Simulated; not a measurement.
Fe2Pt

Input

```
crystal:
  lattice:
    - [2.7594431278, 0.0, 0.0]
    - [-1.3797215639, 2.389747849, 0.0]
    - [0.0, 0.0, 6.1910165696]
  atoms:
    - { symbol: Fe, position: [0.3333333333, 0.6666666667, 0.6505387834], spin: 3.08 }
    - { symbol: Fe, position: [0.6666666667, 0.3333333333, 0.3494612166], spin: 3.08 }
    - { symbol: Pt, position: [0.0, 0.0, 0.0], spin: 0.35 }
basis:
  ecutwfc: 420
kpoints:
  mp_grid: { grid: [12, 12, 6] }
hamiltonian:
  xc: pbe
scf:
  occupations: { method: gaussian, width: 0.15 }
output:
  forces: true
  stress: true
  eigenvalues: true
  populations: true
  write_density: true
  write_potential: true
  elf: true
  volumetric_format: npy
magnetization:
  spin_polarized: true
```

Command:

```sh
dft run input.yaml --threads 2 --pin off --max-ram 5120MiB --backend cpu --events-out ev --progress --plain --runs-dir out
```

Below, planes, directions and counts refer to the conventional cell (a = 2.76 Å, b = 2.76 Å, c = 6.19 Å, α = 90.00°, β = 90.00°, γ = 120.00°).

Space group P-3m1; a cell that goes back to a database of computed crystals (as listed there, or changed since), not necessarily the ambient phase; spin-polarised.

Level of theory: DFT PBE, scalar-relativistic, plane waves, PAW.

> What will maps of the valence pseudo-density, electron localisation function and spin density show?

Fe–Fe (2.45 Å): ρ at the midpoint is about 0.36 e/Å³; the ELF is about 0.25 at the midpoint; no localised pair shows between them.
Fe–Pt (2.69 Å): ρ is about 0.35 e/Å³ halfway; the ELF is about 0.30 at the midpoint.
The largest spin moments sit on Fe: +2.8 μB (×2) in one cell of 3 atoms, with smaller moments on Pt (up to +0.33 μB): parallel main moments (a ferromagnetic arrangement) in this solution. The cell of the calculation (3 atoms) carries 5.9 μB of net spin moment.

> Metal or insulator at this level of theory?

It is metallic or semimetallic at this level of theory: no gap opens.

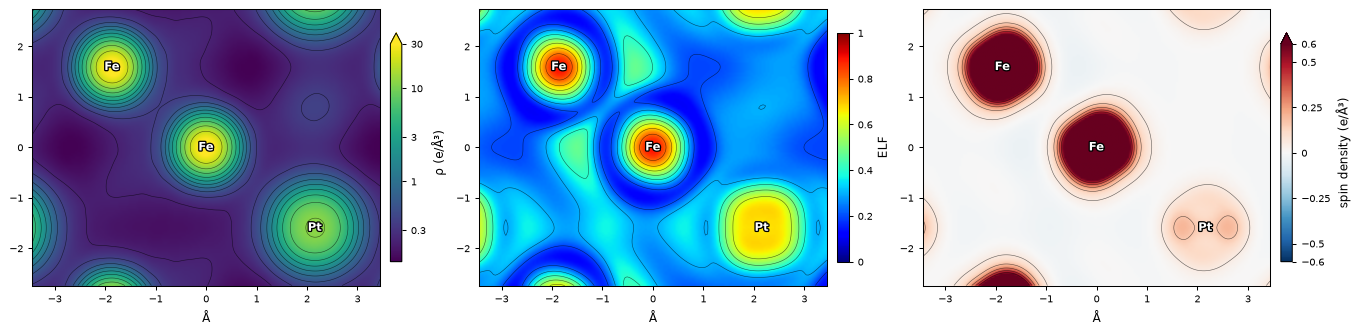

Computed valence pseudo-density, electron localisation function and spin density on the (110) plane of the conventional cell, in this order. 
